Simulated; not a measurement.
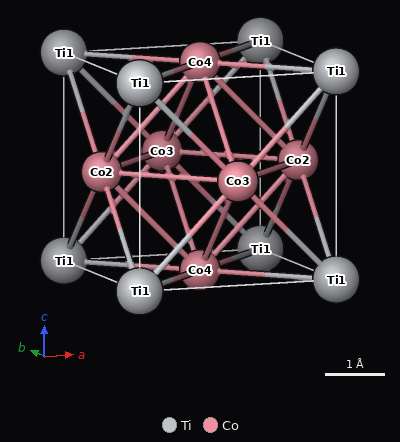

**Figure 1.** The starting structure (ball-and-stick view of the cell of the calculation, seen slightly off an axis; atoms are numbered from 1 in the order of the input). An atom can appear more than once, as a periodic image. Near neighbours in the periodic cell (some may lie outside the picture): Ti has 12 Co at 2.56 Å; Co has 8 Co at 2.56 Å and 4 Ti at 2.56 Å.

# TiCo₃: geometry relaxation (part 1 of 2)

System: TiCo₃ (Pm-3m, 4 atoms in the cell).
Method: DFT PBE, scalar-relativistic, plane waves, PAW, spin-polarised.

The structure derives from an entry of the Crystallography Open Database. It belongs to a series of runs on one base structure; here: relaxed functional: PBE. Figures and captions count atoms from 1; the log counts them from 0 in places.

The program's output:
```
Engine: dft, x86_64-unknown-linux-gnu
Pseudopotentials: kind: paw
Pseudopotential: Ti, paw, valence charge 12, recommended cutoff 420 eV (normal), Ti.paw
Pseudopotential: Co, paw, valence charge 17, recommended cutoff 420 eV (normal), Co.paw
Functional definition: PBE
  parameter kappa = 0.804
  parameter beta = 0.06672455060314922
  exchange = pbe_x(kappa = kappa, mu = beta*pi^2/3)
  correlation = pbe_c(beta = beta)
Crystal: 4 atoms, lattice volume = 47.202 Å³
Basis set: ecut = 420 eV, 925 PW (Γ), exchange–correlation on 50×50×50 points (8 copies of the dense FFT grid, shifted against one another)
Bands: 41, of which v1, the nominal top of the filled ones, is band 32 counted from 1 (31 counted from 0)
Symmetry: 48 space group operations
Space group: Pm-3m (ITA 221), of the structure as read, at distance tolerance 3.6e-5 Å
Magnetic group: BNS 221.92 (UNI 1594), of the structure as read, at distance tolerance 3.6e-5 Å
k-points: 84 of 1728
Non-local potential: Ti, projectors of the file, l = 0: 3, l = 1: 2, l = 2: 3, l = 3: 1
Non-local potential: Co, projectors of the file, l = 0: 3, l = 1: 2, l = 2: 3, l = 3: 1
PAW form: soft (Blöchl's): semilocal exchange-correlation on the pseudo side does not see the compensation charge
PAW one-centre angular grid: Ti, 590 points (default); XC on 64 Gauss nodes
PAW one-centre angular grid: Co, 590 points (default); XC on 64 Gauss nodes
Initial density: superposition of atomic densities (chi_scale 0.1, normalization cell)
Starting moments: Σ|m| = 5.18 μB on 4 of 4 sites
Initial wavefunctions: pseudopotential atomic-orbital guess
Functional: x = pbe(κ = 0.804, μ = 0.2195149727645171), c = pbe(β = 0.06672455060314922)
SCF iter   1: F=—  HF=-17878.204624 eV  |F-HF|=—  |Δ(HF+E_count)|=         —  Δρ=5.97e-2 (↑5.85e-2 ↓5.97e-2)  dr2=3.76e0  dr2_m=8.65e-2  M=3.027 μB ∫|m|=4.485 μB  β_m=0.30  ethr=3.10e-3  ⟨swp⟩=4.7  Hψ=20889  notcnv=0
Mixer restart at iter 1: flushing history
preconditioner: auto → Kerker (q_TF=auto, 2.863 Å⁻¹)  [metal: Δε(μ)=0.010 eV  Ē_g=5.775 eV  σ=0.100 eV  W_gap=0.05  n_scr=18 (ndim 8)  ℏωp=30.1 eV  f_vac=0.000  D(μ)=3.93/eV (n_scr^D=32)]
spin=Collinear: Kerker preconditioning applied to the charge; magnetization (m = ρ↑ − ρ↓) channel mixes plain (no charge-response kernel on spin).
SCF iter   2: F=—  HF=-17876.884665 eV  |F-HF|=—  |Δ(HF+E_count)|=    1.32e0  Δρ=2.73e-2 (↑1.61e-2 ↓2.73e-2)  dr2=6.90e-1  dr2_m=5.55e-2  M=2.934 μB ∫|m|=4.467 μB  β_m=0.35  ethr=3.10e-3  ⟨swp⟩=2.1  Hψ=11576  notcnv=0  defer=268
SCF iter   3: F=—  HF=-17877.798584 eV  |F-HF|=—  |Δ(HF+E_count)|=   9.14e-1  Δρ=2.06e-2 (↑9.44e-3 ↓2.06e-2)  dr2=3.80e-1  dr2_m=3.17e-2  M=2.862 μB ∫|m|=4.423 μB  β_m=0.68  ethr=1.10e-3  ⟨swp⟩=2.2  Hψ=8297  notcnv=0  defer=268
SCF iter   4: F=—  HF=-17878.904170 eV  |F-HF|=—  |Δ(HF+E_count)|=    1.11e0  Δρ=1.87e-2 (↑1.34e-2 ↓1.87e-2)  dr2=3.75e-1  dr2_m=6.91e-3  M=2.828 μB ∫|m|=4.323 μB  β_m=0.77  ethr=6.03e-4  ⟨swp⟩=2.5  Hψ=10570  notcnv=0  defer=268
SCF iter   5: F=—  HF=-17879.161127 eV  |F-HF|=—  |Δ(HF+E_count)|=   2.57e-1  Δρ=5.26e-3 (↑5.26e-3 ↓2.21e-3)  dr2=4.45e-3  dr2_m=4.42e-3  M=2.749 μB ∫|m|=4.197 μB  β_m=0.88  ethr=5.96e-4  ⟨swp⟩=2.3  Hψ=11403  notcnv=0  defer=273
SCF iter   6: F=—  HF=-17879.175812 eV  |F-HF|=—  |Δ(HF+E_count)|=         —  Δρ=6.56e-3 (↑6.56e-3 ↓1.65e-3)  dr2=7.51e-3  dr2_m=6.69e-3  M=2.705 μB ∫|m|=4.087 μB  β_m=0.88  ethr=7.07e-6  ⟨swp⟩=2.0  Hψ=13856  notcnv=0  defer=282
Mixer restart at iter 6: flushing history
SCF iter   7: F=—  HF=-17879.176522 eV  |F-HF|=—  |Δ(HF+E_count)|=   7.10e-4  Δρ=4.54e-3 (↑2.35e-3 ↓4.54e-3)  dr2=1.10e-2  dr2_m=6.08e-4  M=2.693 μB ∫|m|=4.063 μB  β_m=0.79  ethr=7.07e-6  ⟨swp⟩=2.0  Hψ=13474  notcnv=0  defer=282
SCF iter   8: F=—  HF=-17879.175181 eV  |F-HF|=—  |Δ(HF+E_count)|=   1.34e-3  Δρ=2.19e-3 (↑2.19e-3 ↓6.68e-4)  dr2=1.84e-3  dr2_m=2.89e-4  M=2.693 μB ∫|m|=4.053 μB  β_m=0.74  ethr=7.07e-6  ⟨swp⟩=2.0  Hψ=13484  notcnv=0  defer=282
SCF iter   9: F=—  HF=-17879.174595 eV  |F-HF|=—  |Δ(HF+E_count)|=   5.86e-4  Δρ=8.92e-4 (↑8.92e-4 ↓3.38e-4)  dr2=9.17e-5  dr2_m=1.34e-4  M=2.691 μB ∫|m|=4.045 μB  β_m=0.87  ethr=2.93e-6  ⟨swp⟩=2.1  Hψ=8848  notcnv=0  defer=282
SCF iter  10: F=—  HF=-17879.174524 eV  |F-HF|=—  |Δ(HF+E_count)|=   7.12e-5  Δρ=2.76e-4 (↑2.76e-4 ↓1.26e-4)  dr2=9.17e-6  dr2_m=1.43e-5  M=2.690 μB ∫|m|=4.040 μB  β_m=0.87  ethr=1.46e-7  ⟨swp⟩=2.5  Hψ=11912  notcnv=0  defer=281
SCF iter  11: F=—  HF=-17879.174533 eV  |F-HF|=—  |Δ(HF+E_count)|=   9.14e-6  Δρ=1.13e-4 (↑1.13e-4 ↓2.61e-5)  dr2=2.74e-6  dr2_m=1.41e-6  M=2.690 μB ∫|m|=4.038 μB  β_m=0.91  ethr=1.46e-8  ⟨swp⟩=2.0  Hψ=10075  notcnv=0  defer=282
SCF iter  12: F=—  HF=-17879.174534 eV  |F-HF|=—  |Δ(HF+E_count)|=   1.06e-6  Δρ=3.05e-5 (↑3.05e-5 ↓8.54e-6)  dr2=4.15e-7  dr2_m=5.92e-8  M=2.690 μB ∫|m|=4.038 μB  β_m=0.96  ethr=4.35e-9  ⟨swp⟩=2.3  Hψ=9758  notcnv=0  defer=282
SCF iter  13: F=—  HF=-17879.174534 eV  |F-HF|=—  |Δ(HF+E_count)|=   5.06e-8  Δρ=4.26e-6 (↑4.26e-6 ↓1.94e-6)  dr2=5.73e-9  dr2_m=2.53e-9  M=2.690 μB ∫|m|=4.038 μB  β_m=0.98  ethr=6.59e-10  ⟨swp⟩=2.1  Hψ=9571  notcnv=0  defer=282
SCF iter  14: F=-17879.174534 eV  HF=-17879.174534 eV  |F-HF|=1.13e-8  |Δ(HF+E_count)|=   1.18e-9  Δρ=3.39e-6 (↑1.68e-6 ↓3.39e-6)  dr2=1.29e-8  dr2_m=3.40e-10  M=2.690 μB ∫|m|=4.038 μB  ethr=9.10e-12  ⟨swp⟩=10.2  Hψ=38795  notcnv=0
SCF 1 converged in 14 iterations: F = -17879.174534 eV  dr2 = 1.29e-8
  greatest PAW one-centre occupation: 1.001 electrons in one spin orbital (limit 2), on the Co atom at site 1 (counted from 0), in its partial waves of l = 1
relax step   1: F+E_penalty+E_count = -17879.17453422 eV  Δ(F+E_penalty+E_count) = +0.000e0 eV  max|allowed force component| = 1.097e-28 eV/Å  Δτ_max = 0.0000 Å  P = -1.489 GPa  Ω = 47.202 Å³  (14 SCF iters, dr2 threshold 1.00e-7 eV, accepted)
Crystal: 4 atoms, lattice volume = 46.955 Å³
Initial density: handed on by an earlier stage of this run
Starting moments: Σ|m| = 5.18 μB on 4 of 4 sites; this step starts from the density that it was given
Initial wavefunctions: those handed on with the density
iter 1 solved again at ethr=8.32e-7 eV; its pass at ethr=3.10e-3 eV (dr2=5.24e-4 eV) is discarded
SCF iter   1: F=—  HF=-17879.176229 eV  |F-HF|=—  |Δ(HF+E_count)|=         —  Δρ=1.22e-3 (↑1.22e-3 ↓5.53e-4)  dr2=7.05e-4  dr2_m=1.33e-4  M=2.688 μB ∫|m|=4.018 μB  β_m=0.65  ethr=8.32e-7  ⟨swp⟩=2.0  Hψ=27880  notcnv=0
preconditioner: auto → none  [metal: Δε(μ)=0.003 eV  Ē_g=5.410 eV  σ=0.100 eV  W_gap=0.02  n_scr=6 (ndim 8)  ℏωp=30.2 eV  f_vac=0.000  D(μ)=4.54/eV (n_scr^D=56)]
SCF iter   2: F=—  HF=-17879.176128 eV  |F-HF|=—  |Δ(HF+E_count)|=   1.02e-4  Δρ=1.11e-3 (↑1.05e-3 ↓1.11e-3)  dr2=1.09e-3  dr2_m=1.99e-6  M=2.689 μB ∫|m|=4.021 μB  β_m=0.31  ethr=8.32e-7  ⟨swp⟩=2.0  Hψ=12247  notcnv=0
SCF iter   3: F=—  HF=-17879.175979 eV  |F-HF|=—  |Δ(HF+E_count)|=   1.49e-4  Δρ=3.39e-4 (↑2.30e-4 ↓3.39e-4)  dr2=6.50e-6  dr2_m=3.05e-5  M=2.687 μB ∫|m|=4.018 μB  β_m=0.60  ethr=8.32e-7  ⟨swp⟩=2.0  Hψ=11624  notcnv=0
SCF iter   4: F=—  HF=-17879.176182 eV  |F-HF|=—  |Δ(HF+E_count)|=   2.03e-4  Δρ=2.03e-4 (↑6.79e-5 ↓2.03e-4)  dr2=7.62e-6  dr2_m=7.27e-6  M=2.685 μB ∫|m|=4.015 μB  β_m=0.80  ethr=1.03e-8  ⟨swp⟩=2.0  Hψ=12245  notcnv=0
SCF iter   5: F=—  HF=-17879.176248 eV  |F-HF|=—  |Δ(HF+E_count)|=   6.52e-5  Δρ=7.94e-5 (↑3.10e-5 ↓7.94e-5)  dr2=3.93e-6  dr2_m=5.17e-7  M=2.683 μB ∫|m|=4.012 μB  β_m=0.78  ethr=1.03e-8  ⟨swp⟩=2.0  Hψ=12196  notcnv=0
SCF iter   6: F=—  HF=-17879.176249 eV  |F-HF|=—  |Δ(HF+E_count)|=   1.14e-6  Δρ=1.77e-5 (↑1.77e-5 ↓1.33e-5)  dr2=2.33e-7  dr2_m=5.11e-8  M=2.682 μB ∫|m|=4.011 μB  β_m=0.87  ethr=6.24e-9  ⟨swp⟩=2.0  Hψ=10244  notcnv=0
SCF iter   7: F=—  HF=-17879.176249 eV  |F-HF|=—  |Δ(HF+E_count)|=   2.69e-7  Δρ=1.01e-5 (↑1.01e-5 ↓8.65e-6)  dr2=1.12e-7  dr2_m=2.85e-9  M=2.682 μB ∫|m|=4.011 μB  β_m=0.93  ethr=3.70e-10  ⟨swp⟩=2.0  Hψ=9520  notcnv=0
SCF iter   8: F=—  HF=-17879.176249 eV  |F-HF|=—  |Δ(HF+E_count)|=   1.94e-7  Δρ=3.88e-6 (↑2.87e-6 ↓3.88e-6)  dr2=1.95e-8  dr2_m=2.95e-10  M=2.682 μB ∫|m|=4.011 μB  β_m=0.94  ethr=1.78e-10  ⟨swp⟩=2.0  Hψ=9940  notcnv=0
SCF iter   9: F=-17879.176249 eV  HF=-17879.176249 eV  |F-HF|=1.15e-7  |Δ(HF+E_count)|=   6.12e-8  Δρ=8.80e-6 (↑5.10e-6 ↓8.80e-6)  dr2=1.23e-7  dr2_m=1.50e-9  M=2.682 μB ∫|m|=4.010 μB  ethr=3.09e-11  ⟨swp⟩=5.0  Hψ=37129  notcnv=0
SCF 2 converged in 9 iterations: F = -17879.176249 eV  dr2 = 1.23e-7
relax step   2: F+E_penalty+E_count = -17879.17624916 eV  Δ(F+E_penalty+E_count) = -1.715e-3 eV  max|allowed force component| = 3.057e-29 eV/Å  Δτ_max = 0.0000 Å  P = -0.474 GPa  Ω = 46.955 Å³  energy of the carried Pulay correction = +1.956e-4 eV  (9 SCF iters, dr2 threshold 4.00e-7 eV, accepted)
Crystal: 4 atoms, lattice volume = 46.840 Å³
iter 1 solved again at ethr=1.85e-7 eV; its pass at ethr=3.10e-3 eV (dr2=1.16e-4 eV) is discarded
SCF iter   1: F=—  HF=-17879.176506 eV  |F-HF|=—  |Δ(HF+E_count)|=         —  Δρ=5.85e-4 (↑5.85e-4 ↓2.53e-4)  dr2=1.54e-4  dr2_m=3.22e-5  M=2.681 μB ∫|m|=4.001 μB  β_m=0.65  ethr=1.85e-7  ⟨swp⟩=2.1  Hψ=27173  notcnv=0
preconditioner: auto → none  [metal: Δε(μ)=0.002 eV  Ē_g=5.424 eV  σ=0.100 eV  W_gap=0.01  n_scr=6 (ndim 8)  ℏωp=30.2 eV  f_vac=0.000  D(μ)=4.52/eV (n_scr^D=56)]
SCF iter   2: F=—  HF=-17879.176483 eV  |F-HF|=—  |Δ(HF+E_count)|=   2.27e-5  Δρ=5.23e-4 (↑4.90e-4 ↓5.23e-4)  dr2=2.38e-4  dr2_m=4.69e-7  M=2.682 μB ∫|m|=4.003 μB  β_m=0.31  ethr=1.85e-7  ⟨swp⟩=2.0  Hψ=12247  notcnv=0
SCF iter   3: F=—  HF=-17879.176451 eV  |F-HF|=—  |Δ(HF+E_count)|=   3.14e-5  Δρ=1.54e-4 (↑1.23e-4 ↓1.54e-4)  dr2=9.79e-7  dr2_m=7.43e-6  M=2.681 μB ∫|m|=4.001 μB  β_m=0.59  ethr=1.85e-7  ⟨swp⟩=2.0  Hψ=11905  notcnv=0
SCF iter   4: F=—  HF=-17879.176494 eV  |F-HF|=—  |Δ(HF+E_count)|=   4.27e-5  Δρ=9.98e-5 (↑2.97e-5 ↓9.98e-5)  dr2=1.94e-6  dr2_m=1.65e-6  M=2.680 μB ∫|m|=4.000 μB  β_m=0.76  ethr=1.55e-9  ⟨swp⟩=2.0  Hψ=12247  notcnv=0
SCF iter   5: F=—  HF=-17879.176508 eV  |F-HF|=—  |Δ(HF+E_count)|=   1.44e-5  Δρ=3.73e-5 (↑1.38e-5 ↓3.73e-5)  dr2=7.98e-7  dr2_m=1.30e-7  M=2.679 μB ∫|m|=3.998 μB  β_m=0.77  ethr=1.55e-9  ⟨swp⟩=2.0  Hψ=12204  notcnv=0
SCF iter   6: F=—  HF=-17879.176509 eV  |F-HF|=—  |Δ(HF+E_count)|=   3.88e-7  Δρ=9.63e-6 (↑9.63e-6 ↓5.58e-6)  dr2=5.37e-8  dr2_m=1.04e-8  M=2.679 μB ∫|m|=3.998 μB  β_m=0.88  ethr=1.27e-9  ⟨swp⟩=2.1  Hψ=10929  notcnv=0
SCF iter   7: F=—  HF=-17879.176509 eV  |F-HF|=—  |Δ(HF+E_count)|=   8.12e-8  Δρ=4.69e-6 (↑4.69e-6 ↓3.92e-6)  dr2=2.30e-8  dr2_m=7.63e-10  M=2.679 μB ∫|m|=3.997 μB  β_m=0.91  ethr=8.52e-11  ⟨swp⟩=2.0  Hψ=9451  notcnv=0
SCF iter   8: F=-17879.176509 eV  HF=-17879.176509 eV  |F-HF|=2.08e-7  |Δ(HF+E_count)|=   6.80e-8  Δρ=1.13e-5 (↑6.71e-6 ↓1.13e-5)  dr2=2.23e-7  dr2_m=2.35e-9  M=2.679 μB ∫|m|=3.997 μB  ethr=3.65e-11  ⟨swp⟩=5.1  Hψ=36024  notcnv=0
SCF 3 converged in 8 iterations: F = -17879.176509 eV  dr2 = 2.23e-7
  greatest PAW one-centre occupation: 1.001 electrons in one spin orbital (limit 2), on the Co atom at site 3 (counted from 0), in its partial waves of l = 1
relax step   3: F+E_penalty+E_count = -17879.17650881 eV  Δ(F+E_penalty+E_count) = -2.596e-4 eV  max|allowed force component| = 2.319e-28 eV/Å  Δτ_max = 0.0000 Å  P = +0.005 GPa  Ω = 46.840 Å³  energy of the carried Pulay correction = +2.866e-4 eV  (8 SCF iters, dr2 threshold 4.00e-7 eV, accepted)
Initial wavefunctions: pseudopotential atomic-orbital guess (no wavefunctions were taken with the density)
iter 1 solved again at ethr=7.68e-9 eV; its pass at ethr=3.10e-3 eV (dr2=4.84e-6 eV) is discarded
SCF iter   1: F=—  HF=-17879.176218 eV  |F-HF|=—  |Δ(HF+E_count)|=         —  Δρ=3.77e-5 (↑2.78e-5 ↓3.77e-5)  dr2=6.20e-7  dr2_m=1.45e-8  M=2.679 μB ∫|m|=3.997 μB  β_m=0.65  ethr=7.68e-9  ⟨swp⟩=4.0  Hψ=44848  notcnv=0
preconditioner: auto → none  [metal: Δε(μ)=0.001 eV  Ē_g=5.422 eV  σ=0.100 eV  W_gap=0.01  n_scr=6 (ndim 8)  ℏωp=30.2 eV  f_vac=0.000  D(μ)=4.51/eV (n_scr^D=56)]
SCF iter   2: F=—  HF=-17879.176218 eV  |F-HF|=—  |Δ(HF+E_count)|=   1.02e-7  Δρ=1.90e-5 (↑1.90e-5 ↓9.91e-6)  dr2=2.64e-7  dr2_m=1.22e-8  M=2.679 μB ∫|m|=3.997 μB  β_m=0.44  ethr=9.84e-10  ⟨swp⟩=2.1  Hψ=12137  notcnv=0
SCF iter   3: F=—  HF=-17879.176218 eV  |F-HF|=—  |Δ(HF+E_count)|=   6.90e-8  Δρ=1.20e-5 (↑1.11e-5 ↓1.20e-5)  dr2=8.42e-8  dr2_m=4.03e-10  M=2.679 μB ∫|m|=3.997 μB  β_m=0.43  ethr=4.20e-10  ⟨swp⟩=2.0  Hψ=12181  notcnv=0
SCF iter   4: F=—  HF=-17879.176218 eV  |F-HF|=—  |Δ(HF+E_count)|=   4.75e-9  Δρ=3.69e-6 (↑3.69e-6 ↓3.66e-6)  dr2=5.95e-9  dr2_m=1.44e-10  M=2.679 μB ∫|m|=3.997 μB  β_m=0.56  ethr=1.34e-10  ⟨swp⟩=1.0  Hψ=6895  notcnv=0
SCF iter   5: F=—  HF=-17879.176218 eV  |F-HF|=—  |Δ(HF+E_count)|=   2.36e-8  Δρ=1.26e-6 (↑9.22e-7 ↓1.26e-6)  dr2=7.95e-10  dr2_m=2.63e-10  M=2.679 μB ∫|m|=3.997 μB  β_m=0.78  ethr=9.45e-12  ⟨swp⟩=1.9  Hψ=8513  notcnv=0
SCF iter   6: F=—  HF=-17879.176218 eV  |F-HF|=—  |Δ(HF+E_count)|=   1.65e-8  Δρ=1.06e-6 (↑4.43e-7 ↓1.06e-6)  dr2=3.96e-10  dr2_m=1.92e-10  M=2.679 μB ∫|m|=3.997 μB  β_m=0.89  ethr=1.26e-12  ⟨swp⟩=2.1  Hψ=11840  notcnv=0
SCF iter   7: F=—  HF=-17879.176218 eV  |F-HF|=—  |Δ(HF+E_count)|=   4.72e-9  Δρ=6.85e-7 (↑6.85e-7 ↓5.23e-7)  dr2=3.79e-10  dr2_m=1.23e-11  M=2.679 μB ∫|m|=3.997 μB  β_m=0.77  ethr=1.00e-12  ⟨swp⟩=2.7  Hψ=12679  notcnv=0
SCF iter   8: F=—  HF=-17879.176218 eV  |F-HF|=—  |Δ(HF+E_count)|=  4.00e-11  Δρ=2.63e-7 (↑2.63e-7 ↓2.47e-7)  dr2=7.04e-11  dr2_m=1.02e-12  M=2.679 μB ∫|m|=3.997 μB  β_m=0.89  ethr=1.00e-12  ⟨swp⟩=2.4  Hψ=9377  notcnv=0
SCF iter   9: F=—  HF=-17879.176218 eV  |F-HF|=—  |Δ(HF+E_count)|=  5.82e-11  Δρ=3.35e-8 (↑3.10e-8 ↓3.35e-8)  dr2=1.20e-12  dr2_m=1.05e-13  M=2.679 μB ∫|m|=3.997 μB  β_m=0.94  ethr=1.00e-12  ⟨swp⟩=2.2  Hψ=8023  notcnv=0
SCF iter  10: F=-17879.176218 eV  HF=-17879.176218 eV  |F-HF|=4.00e-11  |Δ(HF+E_count)|=  3.64e-12  Δρ=1.77e-7 (↑1.03e-7 ↓1.77e-7)  dr2=3.76e-11  dr2_m=6.07e-13  M=2.679 μB ∫|m|=3.997 μB  ethr=1.00e-12  ⟨swp⟩=3.9  Hψ=25176  notcnv=0
SCF 4 converged in 10 iterations: F = -17879.176218 eV  dr2 = 3.76e-11
  greatest PAW one-centre occupation: 1.001 electrons in one spin orbital (limit 2), on the Co atom at site 2 (counted from 0), in its partial waves of l = 1
relax step   4: F+E_penalty+E_count = -17879.17621807 eV  Δ(F+E_penalty+E_count) = +2.907e-4 eV  max|allowed force component| = 1.097e-28 eV/Å  Δτ_max = 0.0000 Å  P = -0.004 GPa  Ω = 46.840 Å³  stress off target by 3.60e-3 GPa  SCF on the basis re-selected at this cell (its energy is not comparable with the rows above)  (10 SCF iters)
```

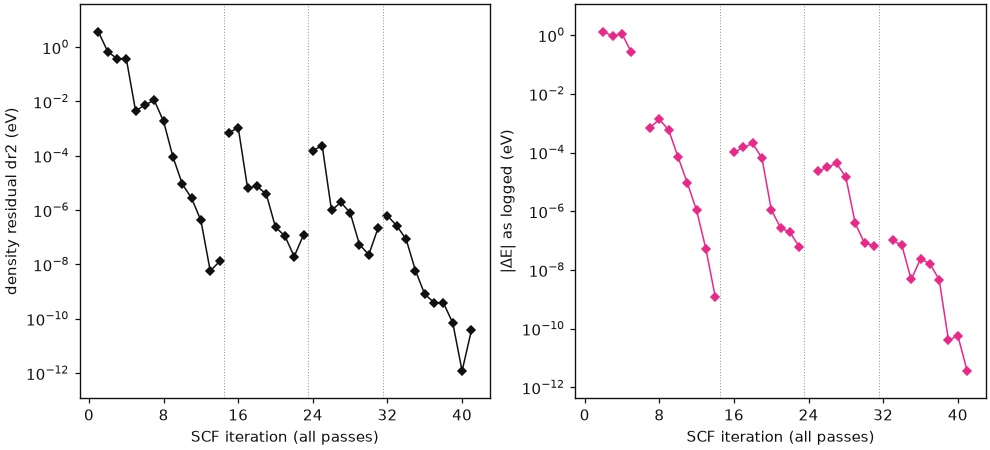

**Figure 2.** Convergence of the self-consistent field: density residual dr2 and size of the energy change against the SCF iteration. The dotted lines part the SCF passes of the relaxation: geometry steps, rejected trials and re-solves on a re-selected basis. The passes take 14, 9, 8 and 10 iterations.

Time and hardware: the PBE cell relaxation behind this (4 atoms in its input) needed 85 s of wall time on one thread of virtual AMD Turin (Zen 5), with a peak memory of 0.59 GiB. Launch command: `dft run input.yaml --threads 1 --pin off --max-ram 2560MiB --backend cpu --events-out ev --progress --plain --runs-dir out`. The host was shared, and the program was a development build.
